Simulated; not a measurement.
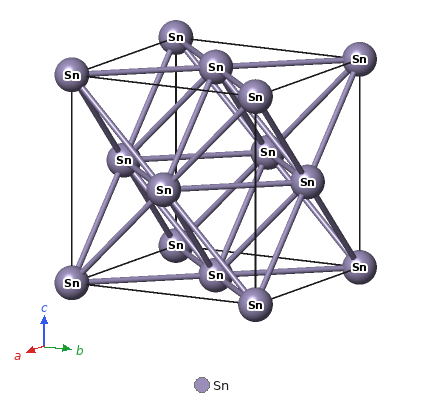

An orthographic ball-and-stick view of the structure, from a general direction. The outline marks the drawn cell (a repeat of the simulation cell).

Sn, a = 4.71 Å, b = 4.71 Å, c = 4.68 Å, α = 90.00°, β = 90.00°, γ = 88.40°.

All computed values are from DFT r2SCAN, scalar-relativistic, plane waves, PAW. Settings: 500 eV cutoff, k-points about 0.13 Å⁻¹ apart, Gaussian smearing of 0.15 eV, no spin polarisation.

**What is the electronic character?**

A metal: bands cross the Fermi level.

**Would the cell expand or shrink if it could?**

The computed pressure is 3.1 GPa (compressed: it would expand).

The model was built from a structure listed in the Materials Project. The cell was then strained or its atoms displaced on purpose. It went into a calculation with the program.

Timing: the r2SCAN single point behind this took 53 s (wall time) on one thread of Intel Xeon at 2.7 GHz, with a peak memory of 0.73 GiB. The host was shared, so the time is rough. The program was a development build.
